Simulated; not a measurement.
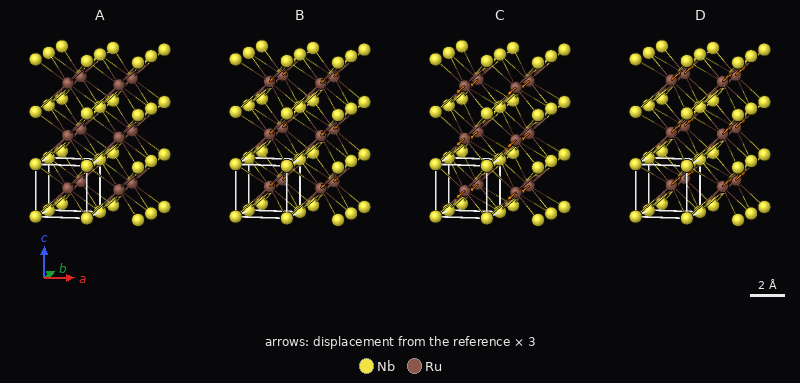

Crystalline NbRu (Pm-3m): the whole Ru sublattice is shifted rigidly, towards the nearest copy of atom 1 (Nb) at 2.757 Å, all else fixed. The picture is a ball-and-stick view of the cell of the calculation, repeated 2 × 2 × 3 with one cell outlined, seen slightly off an axis. Orange arrows: displacements from the reference.

Theory: DFT r2SCAN, scalar-relativistic, plane waves, PAW. Set-up: plane-wave cutoff 500 eV; k-point mesh 16 × 16 × 16; occupations gaussian; smearing width 0.15 eV; no spin polarisation. Energies (free energies at the smearing named) are counted from the cell as listed in its source, which wasn't relaxed.

Question: Order these geometries by energy, lowest first.

Answer: Lowest first: A (the displacement 0.00 Å, 0.0 meV/cell), B (the displacement −0.15 Å, 28.5 meV/cell), C (the displacement 0.2625 Å, 110.4 meV/cell), D (the displacement −0.30 Å, 156.8 meV/cell). Over the whole scan: the lowest computed point lies at the displacement 0.00 Å (0.0 meV/cell). The end points stand at 156.8 meV/cell (−0.30 Å) and 156.8 meV/cell (0.30 Å). The well is symmetric. At the highest point the shortest interatomic distance is 2.46 Å, against 2.76 Å in the reference. The distortion takes the space group from Pm-3m to R3m.

Run times: 6 of the runs behind this (r2SCAN single point; inputs of 2 atoms) took 14 to 79 s of wall time each (median 54 s), on one thread of Arm Neoverse V1. Launch command: `dft run input.yaml --threads 1 --pin off --max-ram 2560MiB --backend cpu --events-out ev --progress --plain --runs-dir out`. The hosts were shared, so the times are rough. The program was a development build.
